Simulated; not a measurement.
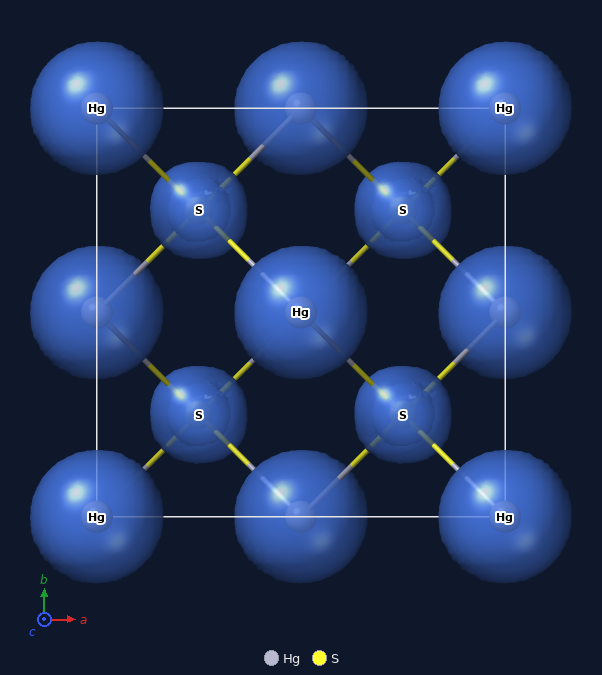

The picture shows: HgS. Isosurface of the valence charge density (pseudo) at 1 e/Å³ (blue), seen along the c axis. Sticks mark near contacts.

Space group F-43m; computed pressure about 4 GPa in this cell.

Computed with Kohn-Sham DFT of a periodic cell, revPBE0, built-in PAW.

In a PAW calculation such maps are meaningful between the atoms, not at the nuclei.

```
CELL_PARAMETERS angstrom
5.85170 0.00000 0.00000
0.00000 0.00000 -5.85170
0.00000 5.85170 0.00000
ATOMIC_POSITIONS crystal
Hg 0.50000 0.50000 0.00000
Hg 0.00000 0.50000 0.50000
Hg 0.00000 0.00000 0.00000
Hg 0.50000 0.00000 0.50000
S 0.75000 0.75000 0.25000
S 0.25000 0.75000 0.75000
S 0.25000 0.25000 0.25000
S 0.75000 0.25000 0.75000
```

Which contacts does the surface bridge?

At this value the density breaks into separate islands; it holds about 65 % of the electrons treated as valence (semicore included). It bridges none of the near contacts. It is pinched off along the shortest Hg–S (2.53 Å) contacts. On the grid the lowest density along these lines, outside the cores, is 0.47 e/Å³ (Hg–S, 2.53 Å).

The revPBE0 single point behind this (2 atoms in its input) took 8.9 s on 2 threads of AMD EPYC 7B13 (Zen 3), with a peak memory of 0.72 GiB. Launch command: `dft run input.yaml --threads 2 --pin off --max-ram 5632MiB --backend cpu --events-out ev --progress --plain --runs-dir out`. The host was shared with other jobs. The program was a development build.
